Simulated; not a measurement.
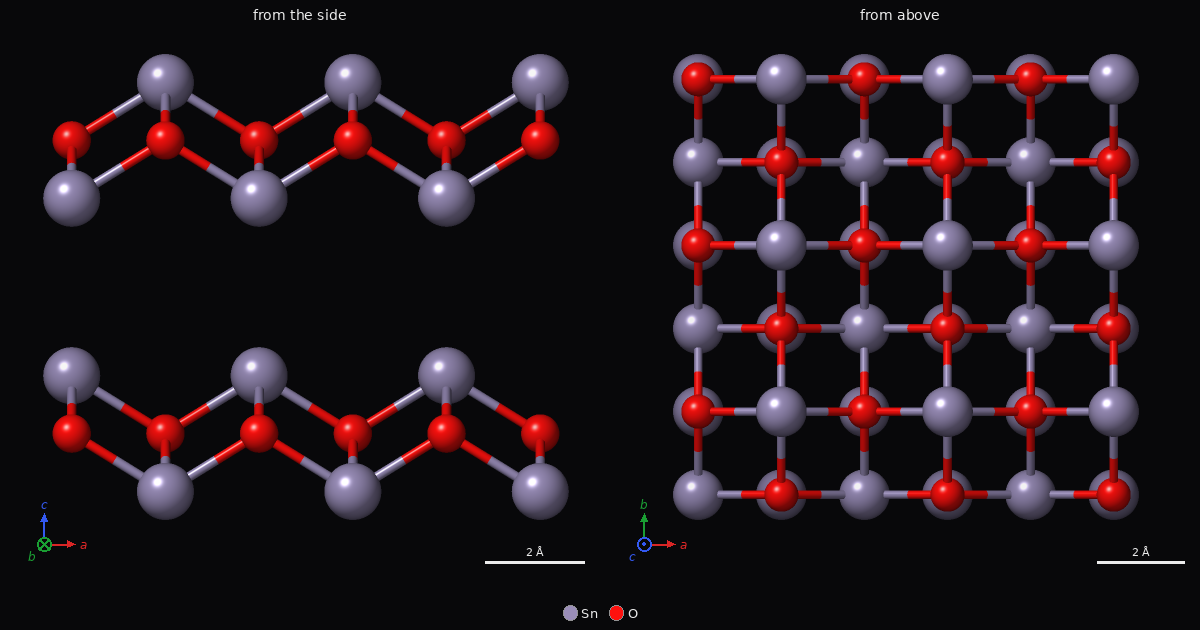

A ball-and-stick picture of a periodic slab, seen from the side and from above. The surface normal points up in side views; the vacuum is left out. 3×3 cells are drawn in the plane, with atoms at the edges repeated.

The cell holds 4 Sn, 4 O.

What is exposed at the top and at the bottom?

Answer. The top face ends in Sn, the bottom face in Sn. The two faces are alike.

What is the thickness of the slab?

Answer. About 8 Å from the lowest to the highest atom.

Give the sequence of planes from the top.

Answer. Six planes: Sn / O / Sn / Sn / O / Sn.

The model was built from a structure based on an entry of the Materials Project, from which, or from its relaxed cell, a slab was cut. The atoms were relaxed in a fixed cell with the program, DFT PBE+D3(BJ), scalar-relativistic, plane waves, PAW.

The PBE+D3(BJ) relaxation behind this (8 atoms in its input) took 94 s of wall time on 2 threads of Intel Xeon 6975P-C (Granite Rapids), with a peak memory of 1.3 GiB. The host was shared with other jobs. The program was a development build.
